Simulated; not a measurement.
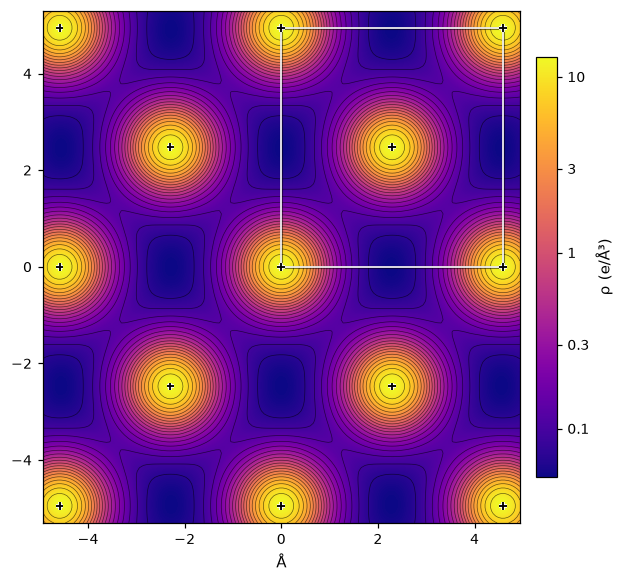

The valence charge density (pseudo) on a plane through atoms (crosses mark nuclei in the plane).

Computed with DFT PBE, scalar-relativistic, plane waves, PAW.

Candidates:
A. Li$_{2}$Se, a = 4.25 Å, b = 4.25 Å, c = 6.10 Å, α = 90.00°, β = 90.00°, γ = 90.00°. Space group I4/mmm; changed on purpose from its base cell (strain +0.0150 x Voigt [0, 0, 1, 0, 0, 0], atoms carried along).
B. In, a = 4.59 Å, b = 4.61 Å, c = 4.95 Å, α = 90.00°, β = 90.00°, γ = 90.00°. Space group Fmmm; changed on purpose from its base cell (strain +0.0050 x Voigt [0, 0, 0, 0, 0, 1], atoms carried along); computed pressure about 2 GPa in this cell; computed without spin polarisation.
C. MnHg, a = 3.29 Å, b = 3.29 Å, c = 3.31 Å, α = 90.00°, β = 90.00°, γ = 90.00°. Space group P4mm; changed on purpose from its base cell (all Hg atoms moved +0.438 Å, as atom 2 along Cartesian [0 0 1]); not relaxed (largest force 1.5 eV/Å); computed pressure about 8 GPa in this cell; spin-polarised.

Q: Which candidate gave the map?

A: Candidate B: In on the (010) plane of the conventional cell, which holds In. In–In (3.37 Å): ρ at the midpoint is about 0.12 e/Å³.

Time and hardware: 3 timed runs behind this (PBE single point) took 3.6 to 81 s of wall time each, on one thread of Arm Neoverse V1. Launch command: `dft run input.yaml --threads 1 --pin off --max-ram 2560MiB --backend cpu --events-out ev --progress --plain --runs-dir out`. The hosts were shared with other jobs. The program was a development build.
